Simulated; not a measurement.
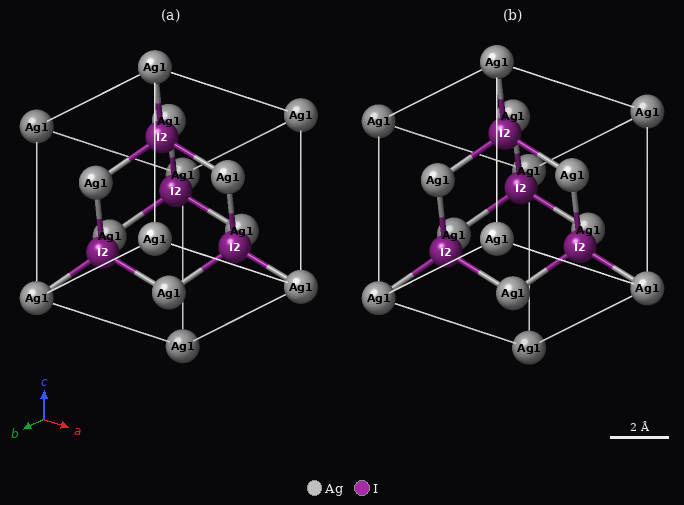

Left: solid AgI (built on the measured structure type) at its r2SCAN-relaxed geometry. Right: the same structure after one change, at the same scale. Style: ball-and-stick. Shown: the conventional cell (4 times the calculation's cell), from a free direction. Lengths and directions refer to the drawn axes.

Computed with DFT, HSE06, plane waves, PAW. (plane-wave cutoff 420 eV; k-point mesh 4 × 4 × 4; occupations fixed; no spin polarisation)

### Which change leads from the left to the right?

The cell is strained by 0.0 % along b and +3.0 % across it (volume +6.1 %). The atoms were relaxed with r2SCAN under that strain, and this is a single point on that geometry.

### What does the change do?

Energy change: +2.9 meV per atom. The pressure goes from 0.6 to −0.9 GPa. The principal stresses (compression positive) are −0.7 GPa along b and −0.9 GPa across it. All forces vanish by symmetry. Some distances before and after: Ag–I 2.848 → 2.905 Å. The space group (tolerance 0.01 Å) goes from F-43m (No. 216) to I-4m2 (No. 119).

Of two timed runs behind this (HSE06 single point; inputs of 2 atoms), the shorter took 16 s of wall time and the longer 19 s, on 4 threads of Arm Neoverse V2. Launch command: `dft run input.yaml --threads 4 --pin off --max-ram 4608MiB --backend cpu --events-out ev --progress --plain --runs-dir out`. The hosts were shared with other jobs. The program was a development build.
